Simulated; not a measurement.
SnTe

```yaml
crystal:
  lattice:
    - [7.22229, 0.00000, 0.00000]
    - [0.00000, 0.00000, -7.22229]
    - [0.00000, 7.22229, 0.00000]
  atoms:
    - { symbol: Te, position: [0.25000, 0.75000, 0.25000] }
    - { symbol: Te, position: [0.75000, 0.75000, 0.75000] }
    - { symbol: Te, position: [0.75000, 0.25000, 0.25000] }
    - { symbol: Te, position: [0.25000, 0.25000, 0.75000] }
    - { symbol: Sn, position: [0.50000, 0.50000, 0.00000] }
    - { symbol: Sn, position: [0.00000, 0.50000, 0.50000] }
    - { symbol: Sn, position: [0.00000, 0.00000, 0.00000] }
    - { symbol: Sn, position: [0.50000, 0.00000, 0.50000] }
```

Space group F-43m; a cell that goes back to a database of computed crystals (as listed there, or changed since), not necessarily the ambient phase; computed pressure about −2 GPa in this cell.

These are results of an electronic-structure code, Kohn-Sham DFT of a periodic cell, LDA, spin-orbit coupling, built-in PAW, not measurements.

**What can the converged valence pseudo-density and electron localisation function tell about the bonding?**

Sn–Te (3.13 Å): ρ is about 0.23 e/Å³ halfway; the ELF peaks at about 0.65 in the valence shell of Te, 1.3 Å from its nucleus, and drops to about 0.35 between the two atoms.

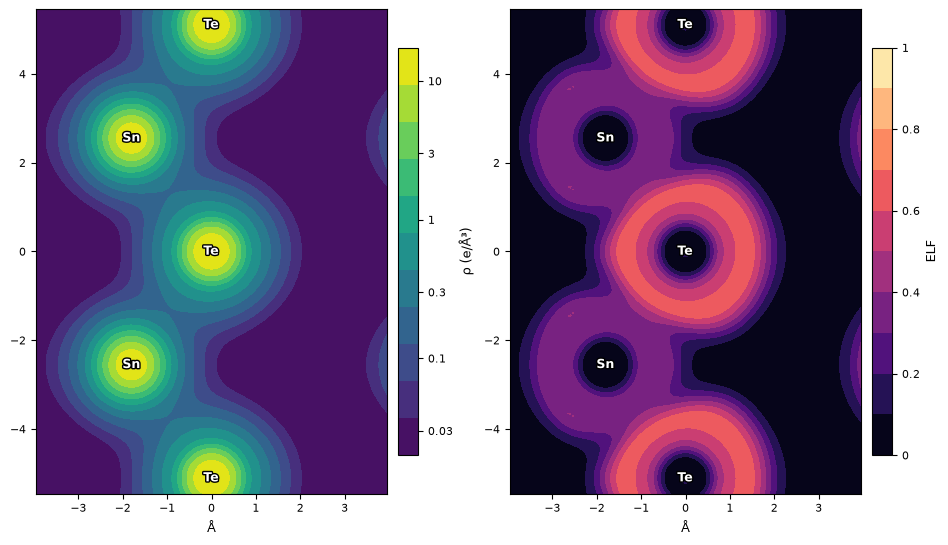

Computed valence pseudo-density and electron localisation function on the (101) plane of the conventional cell, in this order. 

Time and hardware: the LDA band structure with spin-orbit coupling behind this (2 atoms in its input) needed 24 s on 2 threads of Arm Neoverse V2, with a peak memory of 0.75 GiB. Command: `dft run input.yaml --threads 2 --pin off --max-ram 5632MiB --backend cpu --events-out ev --progress --plain --runs-dir out`. The host was shared with other jobs. The program was a development build.
